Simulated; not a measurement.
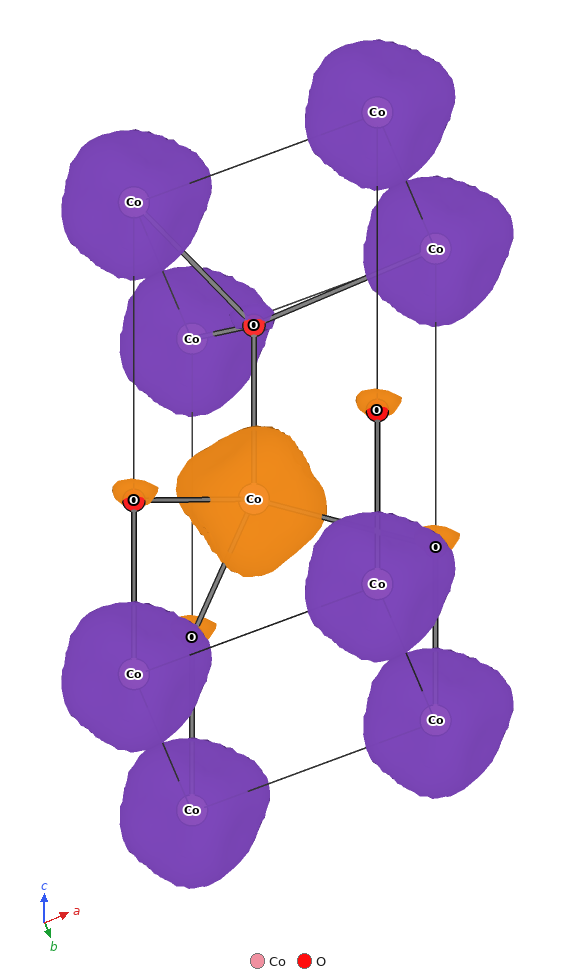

*CoO. Isosurfaces of the spin density (up minus down) at +0.3 (orange) and −0.3 e/Å³ (purple), seen at an oblique angle. Sticks mark near contacts.*

Space group P6₃mc (the run itself found P3m1); a cell that goes back to a database of computed crystals (as listed there, or changed since), not necessarily the ambient phase; computed pressure about −10 GPa in this cell; spin-polarised.

Method: DFT PBEsol, scalar-relativistic, plane waves, PAW.

```
Co O
1.0
     3.19765    0.00000    0.00000
    -1.59882    2.76924    0.00000
     0.00000    0.00000    5.22871
Co O
2 2
Direct
  0.00000 0.00000 0.00347
  0.33333 0.66667 0.50336
  0.00000 0.00000 0.37161
  0.33333 0.66667 0.87156
```

> Describe the spin distribution.

The largest spin moments sit on Co: +2.1 μB and −2.1 μB in one cell of 4 atoms, with smaller moments on other sites: O (±0.16 μB): antiferromagnetic in this solution, which needn't be the ground state, with some nearest magnetic neighbours parallel and some opposed. The cell of the calculation (4 atoms) carries 0.0 μB of net spin moment.

Cost: the PBEsol single point behind this (4 atoms in its input) took 3.3 min of wall time on one thread of Intel Xeon Platinum 8259CL (Skylake/Cascade Lake), with a peak memory of 0.99 GiB. The host was shared, and the program was a development build.
